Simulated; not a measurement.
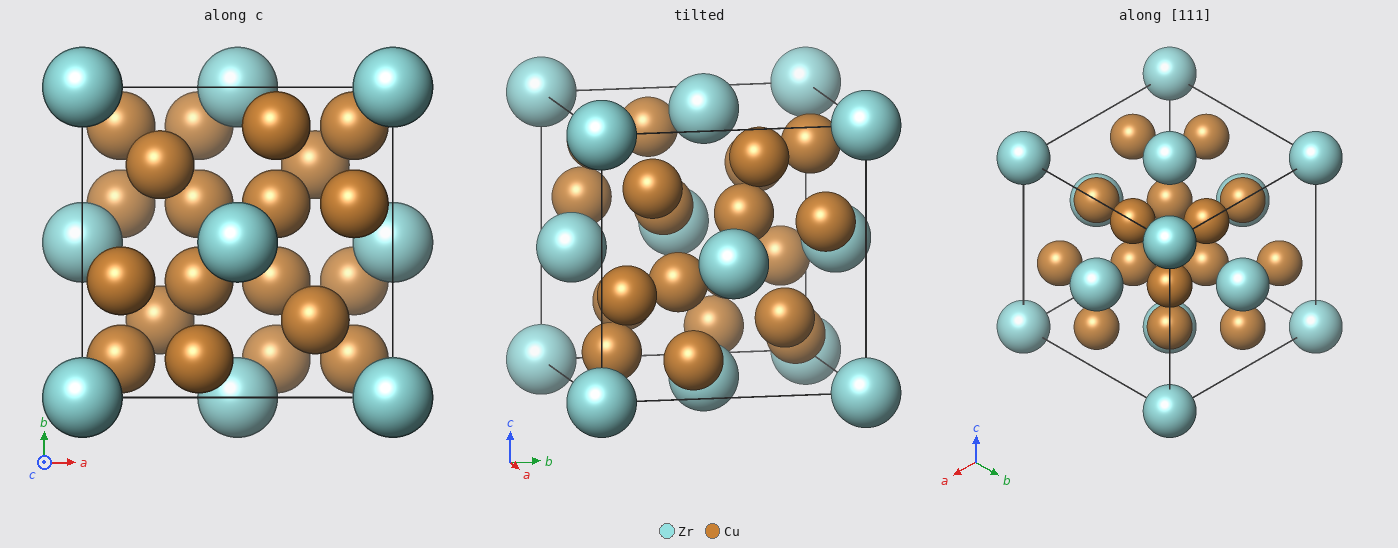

Crystal structure, spheres-only style, seen along the c axis, slightly off an axis and along [111]. The conventional unit cell is drawn as a box.

### Count the atoms and give the formula.

ZrCu5. The cell holds 4 Zr, 20 Cu, counting shared atoms by their share.

### Which Bravais lattice does it have?

Face-centred cubic.

Origin of the cell: a structure as deposited in the Crystallography Open Database. Earlier steps of the study may have refined or changed the cell and positions. A calculation with the program used it as input.

Time and hardware: the LDA single point behind this (6 atoms in its input) took 15 s (wall time) on 2 threads of Arm Neoverse V2, with a peak memory of 0.45 GiB. The host was shared, so the time is rough. The program was a development build.
